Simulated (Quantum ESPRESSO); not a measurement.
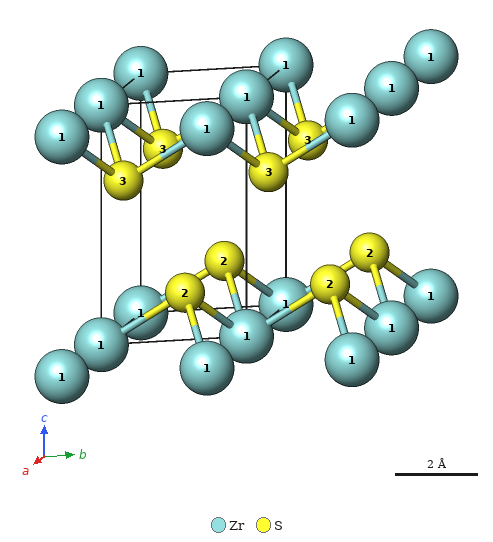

Fig. 1: The structure (ball-and-stick view of the cell of the calculation, repeated 2 × 2 × 1, seen slightly off an axis; atoms are numbered from 1 in the order of the input).

Run report: ZrS2, single-point calculation

System: ZrS2 (P-3m1, 3 atoms in the cell).
Method: Kohn-Sham DFT of a periodic cell, PBE, SSSP 1.3 efficiency PBE, no spin polarisation (Quantum ESPRESSO 7.5).

The structure derives from a Materials Project entry.

### The input
```python
import numpy as np
from ase.calculators.espresso import Espresso, EspressoProfile
from ase.io import read

atoms = read('POSCAR')

input_data = {
    'control': {'calculation': 'scf', 'prefix': 'pwscf', 'outdir': './tmp', 'tprnfor': True, 'tstress': True, 'disk_io': 'nowf'},
    'system': {'ecutwfc': 55.0, 'ecutrho': 440.0, 'nbnd': 19, 'occupations': 'smearing', 'smearing': 'fd', 'degauss': 0.00367493},
    'electrons': {'conv_thr': 6e-10, 'electron_maxstep': 120, 'mixing_beta': 0.5},
}
pseudopotentials = {'S': 's_pbe_v1.4.uspp.F.UPF', 'Zr': 'Zr_pbe_v1.uspp.F.UPF'}
profile = EspressoProfile(command='pw.x', pseudo_dir='pseudo')
dft = Espresso(profile=profile, input_data=input_data, pseudopotentials=pseudopotentials, kpts=(8, 8, 5), koffset=(0, 0, 0))
atoms.calc = dft

print(f'energy {atoms.get_potential_energy():.8f} eV')
print('forces (eV/A)')
print(np.round(atoms.get_forces(), 6))
print('stress (eV/A^3, Voigt)')
print(np.round(atoms.get_stress(), 8))
print(f'Fermi level {dft.get_fermi_level():.4f} eV')
```

### File POSCAR
```
ZrS2
1.0
    3.6913825498      0.0000000000      0.0000000000
   -1.8456912749      3.1968310632      0.0000000000
    0.0000000000      0.0000000000      6.0410770100
Zr S
1 2
Direct
    0.0000000000      0.0000000000      0.0000000000
    0.3333333333      0.6666666667      0.2379099700
    0.6666666667      0.3333333333      0.7620900300
```

Command:
```bash
OMP_NUM_THREADS=1 python run.py
```

### Log
```
energy -2009.46749581 eV
forces (eV/A)
[[ 0.        0.        0.      ]
 [ 0.        0.        0.036755]
 [ 0.        0.       -0.036755]]
stress (eV/A^3, Voigt)
[-0.00030758 -0.00030758 -0.00702941 -0.         -0.          0.        ]
Fermi level 7.0091 eV
```

### Results in brief

```json
{"quantity": "outcome", "value": "converged"}
{"quantity": "space group (tolerance 0.01 Å)", "value": "P-3m1 (164)"}
{"quantity": "electrons treated", "value": "24"}
{"quantity": "free energy", "value": "−2009.4677 eV"}
{"quantity": "Fermi energy", "value": "7.009 eV"}
{"quantity": "gap on the k-point mesh", "value": "1.06 eV"}
{"quantity": "pressure", "value": "0.41 GPa"}
{"quantity": "largest force (length of the vector)", "value": "0.037 eV/Å"}
{"quantity": "hardware", "value": "1 thread of Intel Xeon @ 2.50GHz (Skylake/Cascade Lake), 128 GiB of memory available, shared host"}
{"quantity": "wall time", "value": "89 s"}
{"quantity": "peak memory", "value": "0.34 GiB"}
```

### Notes

Also noted for this run: negative rho.
